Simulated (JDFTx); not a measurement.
## CdS: band-structure run

System: CdS (2 atoms in the cell).
Method: Kohn-Sham DFT of a periodic cell, PBEsol, PseudoDojo-SR-PBEsol-0.4.1-standard, no spin polarisation (JDFTx 1.7.0 (patched build)).

The structure derives from an entry of the Crystallography Open Database.

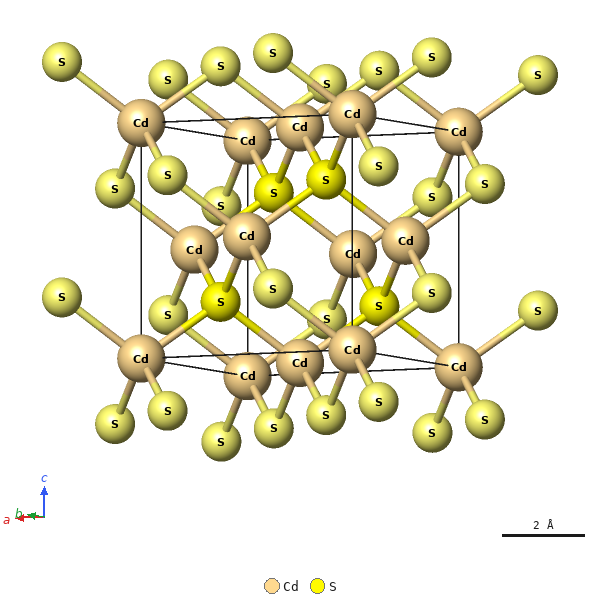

Figure 1. The structure (ball-and-stick view of the cell 4 times as large as that of the calculation, set on its symmetry axes, seen at an oblique angle; neighbours outside the cell are drawn fainter). An atom can appear more than once, as a periodic image.

## The input
```
lattice \
    0.0000000000     2.9165000000     2.9165000000 \
    2.9165000000     0.0000000000     2.9165000000 \
    2.9165000000     2.9165000000     0.0000000000
latt-scale 1.889726124626 1.889726124626 1.889726124626
coords-type Lattice
ion Cd     0.0000000000     0.0000000000     0.0000000000 1
ion S      0.7500000000     0.7500000000     0.7500000000 1

ion-species pseudo/Cd.upf
ion-species pseudo/S.upf
elec-cutoff 51 408
elec-ex-corr gga-PBEsol
elec-smearing Fermi 0.0018374661
elec-n-bands 19
electronic-minimize nIterations 30 energyDiffThreshold 1e-06
davidson-band-ratio 1.3
forces-output-coords Cartesian
include path.kpoints
symmetries none
fix-electron-density run.$VAR

dump-name bands.$VAR
dump End Ecomponents EigStats BandEigs Kpoints Forces
```

## File path.kpoints
```
kpoint +0.0000000000 +0.0000000000 +0.0000000000 0.020000000000
kpoint +0.0714285714 +0.0000000000 +0.0714285714 0.020000000000
kpoint +0.1428571429 +0.0000000000 +0.1428571429 0.020000000000
kpoint +0.2142857143 +0.0000000000 +0.2142857143 0.020000000000
kpoint +0.2857142857 +0.0000000000 +0.2857142857 0.020000000000
kpoint +0.3571428571 +0.0000000000 +0.3571428571 0.020000000000
kpoint +0.4285714286 +0.0000000000 +0.4285714286 0.020000000000
kpoint +0.5000000000 +0.0000000000 +0.5000000000 0.020000000000
kpoint +0.5000000000 +0.0833333333 +0.5833333333 0.020000000000
kpoint +0.5000000000 +0.1666666667 +0.6666666667 0.020000000000
kpoint +0.5000000000 +0.2500000000 +0.7500000000 0.020000000000
kpoint +0.4375000000 +0.3125000000 +0.7500000000 0.020000000000
kpoint +0.3750000000 +0.3750000000 +0.7500000000 0.020000000000
kpoint +0.3281250000 +0.3281250000 +0.6562500000 0.020000000000
kpoint +0.2812500000 +0.2812500000 +0.5625000000 0.020000000000
kpoint +0.2343750000 +0.2343750000 +0.4687500000 0.020000000000
kpoint +0.1875000000 +0.1875000000 +0.3750000000 0.020000000000
kpoint +0.1406250000 +0.1406250000 +0.2812500000 0.020000000000
kpoint +0.0937500000 +0.0937500000 +0.1875000000 0.020000000000
kpoint +0.0468750000 +0.0468750000 +0.0937500000 0.020000000000
kpoint +0.0000000000 +0.0000000000 +0.0000000000 0.020000000000
kpoint +0.0833333333 +0.0833333333 +0.0833333333 0.020000000000
kpoint +0.1666666667 +0.1666666667 +0.1666666667 0.020000000000
kpoint +0.2500000000 +0.2500000000 +0.2500000000 0.020000000000
kpoint +0.3333333333 +0.3333333333 +0.3333333333 0.020000000000
kpoint +0.4166666667 +0.4166666667 +0.4166666667 0.020000000000
kpoint +0.5000000000 +0.5000000000 +0.5000000000 0.020000000000
kpoint +0.5250000000 +0.4500000000 +0.5250000000 0.020000000000
kpoint +0.5500000000 +0.4000000000 +0.5500000000 0.020000000000
kpoint +0.5750000000 +0.3500000000 +0.5750000000 0.020000000000
kpoint +0.6000000000 +0.3000000000 +0.6000000000 0.020000000000
kpoint +0.6250000000 +0.2500000000 +0.6250000000 0.020000000000
kpoint +0.5625000000 +0.2500000000 +0.6875000000 0.020000000000
kpoint +0.5000000000 +0.2500000000 +0.7500000000 0.020000000000
kpoint +0.5000000000 +0.2916666667 +0.7083333333 0.020000000000
kpoint +0.5000000000 +0.3333333333 +0.6666666667 0.020000000000
kpoint +0.5000000000 +0.3750000000 +0.6250000000 0.020000000000
kpoint +0.5000000000 +0.4166666667 +0.5833333333 0.020000000000
kpoint +0.5000000000 +0.4583333333 +0.5416666667 0.020000000000
kpoint +0.5000000000 +0.5000000000 +0.5000000000 0.020000000000
kpoint +0.4791666667 +0.4791666667 +0.5416666667 0.020000000000
kpoint +0.4583333333 +0.4583333333 +0.5833333333 0.020000000000
kpoint +0.4375000000 +0.4375000000 +0.6250000000 0.020000000000
kpoint +0.4166666667 +0.4166666667 +0.6666666667 0.020000000000
kpoint +0.3958333333 +0.3958333333 +0.7083333333 0.020000000000
kpoint +0.3750000000 +0.3750000000 +0.7500000000 0.020000000000
kpoint +0.6250000000 +0.2500000000 +0.6250000000 0.020000000000
kpoint +0.5833333333 +0.1666666667 +0.5833333333 0.020000000000
kpoint +0.5416666667 +0.0833333333 +0.5416666667 0.020000000000
kpoint +0.5000000000 +0.0000000000 +0.5000000000 0.020000000000
```

Hardware: 1 thread of Arm Neoverse V2, 24 GiB of memory available, shared host.

Command:
```bash
jdftx -c 1 -i bands.in -o bands.out
```

## Log
```
*************** JDFTx 1.7.0 (patched build) ***************

Input parsed successfully to the following command list (including defaults):
[... the input with its defaults ...]

---------- Initializing the Grid ----------
R =
[            0      5.51139      5.51139  ]
[      5.51139            0      5.51139  ]
[      5.51139      5.51139            0  ]
unit cell volume = 334.821
G =
[  -0.570019   0.570019   0.570019  ]
[   0.570019  -0.570019   0.570019  ]
[   0.570019   0.570019  -0.570019  ]
Minimum fftbox size, Smin = [  72  72  72  ]
Chosen fftbox size, S = [  72  72  72  ]

---------- Initializing tighter grid for wavefunction operations ----------
R =
[            0      5.51139      5.51139  ]
[      5.51139            0      5.51139  ]
[      5.51139      5.51139            0  ]
unit cell volume = 334.821
G =
[  -0.570019   0.570019   0.570019  ]
[   0.570019  -0.570019   0.570019  ]
[   0.570019   0.570019  -0.570019  ]
Minimum fftbox size, Smin = [  52  52  52  ]
Chosen fftbox size, S = [  54  54  54  ]

---------- Exchange Correlation functional ----------
Initalized PBEsol GGA exchange.
Initalized PBEsol GGA correlation.

---------- Setting up pseudopotentials ----------
Width of ionic core gaussian charges (only for fluid interactions / plotting) set to 0

Reading pseudopotential file 'pseudo/Cd.upf':
  'Cd' pseudopotential, 'PBESOL' functional
  Generated using ONCVPSP code by D. R. Hamann
  20 valence electrons, 4 orbitals, 6 projectors, 1001 radial grid points, with lMax = 2
    4S    l: 0   occupation:  2.0   eigenvalue: -3.888393
    4P    l: 1   occupation:  6.0   eigenvalue: -2.458287
    4D    l: 2   occupation: 10.0   eigenvalue: -0.431057
    5S    l: 0   occupation:  2.0   eigenvalue: -0.209481
  Core radius for overlap checks: 1.32 bohrs.

Reading pseudopotential file 'pseudo/S.upf':
  'S' pseudopotential, 'PBESOL' functional
  Generated using ONCVPSP code by D. R. Hamann
  6 valence electrons, 2 orbitals, 6 projectors, 1001 radial grid points, with lMax = 2
    3S    l: 0   occupation:  2.0   eigenvalue: -0.631879
    3P    l: 1   occupation:  4.0   eigenvalue: -0.256451
  Core radius for overlap checks: 1.58 bohrs.

Initialized 2 species with 2 total atoms.

Folded 50 k-points by 1x1x1 to 50 k-points.

---------- Setting up k-points, bands, fillings ----------
No reducable k-points.
Computing the number of bands and number of electrons
Calculating initial fillings.
nElectrons:  26.000000   nBands: 19   nStates: 50

----- Setting up reduced wavefunction bases (one per k-point) -----
average nbasis = 5825.140 , ideal nbasis = 5824.542

---------- Setting up ewald sum ----------
Optimum gaussian width for ewald sums = 2.503176 bohr.
Real space sum over 1331 unit cells with max indices [  5  5  5  ]
Reciprocal space sum over 2197 terms with max indices [  6  6  6  ]

---------- Allocating electronic variables ----------
Reading n from file 'run.n' ... done
Initializing wave functions:  linear combination of atomic orbitals
Note: number of bands (19) exceeds available atomic orbitals (14)

----------- Band structure minimization -------------
Minimization will be done independently for each quantum number.

---- Minimization of quantum number:     0  [ +0.0000000 +0.0000000 +0.0000000 ]  0.040000000 ----
BandDavidson: Iter:   0  Eband: -0.200462614861113
BandDavidson: Iter:   1  Eband: -0.231746427506891  dEband: -3.128381e-02
BandDavidson: Iter:   2  Eband: -0.239970123244535  dEband: -8.223696e-03
BandDavidson: Iter:   3  Eband: -0.241715376704086  dEband: -1.745253e-03
[... 793 lines of inner loops ...]
BandDavidson: Iter:  13  Eband: -0.240218015527748  dEband: -1.158420e-06
BandDavidson: Iter:  14  Eband: -0.240218804674894  dEband: -7.891471e-07
BandDavidson: Converged (dEband<1.000000e-06)
	FillingsUpdate:  mu: +0.272302760  nElectrons: 26.000000

Dumping 'bands.eigStats' ...
	eMin: -3.468036 at state 19 ( [ +0.046875 +0.046875 +0.093750 ] spin 0 )
	HOMO: +0.252612 at state 20 ( [ +0.000000 +0.000000 +0.000000 ] spin 0 )
	mu  : +0.272303
	LUMO: +0.289503 at state 0 ( [ +0.000000 +0.000000 +0.000000 ] spin 0 )
	eMax: +0.728422 at state 33 ( [ +0.500000 +0.250000 -0.250000 ] spin 0 )
	HOMO-LUMO gap: +0.036891
	Optical gap  : +0.036891 at state 0 ( [ +0.000000 +0.000000 +0.000000 ] spin 0 )
Done!
```

## Results in brief

| quantity | value |
| --- | --- |
| outcome | converged |
| space group (tolerance 0.01 Å) | F-43m (216) |
| electrons treated | 26 |
| gap on the band path | 1.00 eV |
| wall time | 65 s |
| peak memory | 0.18 GiB |
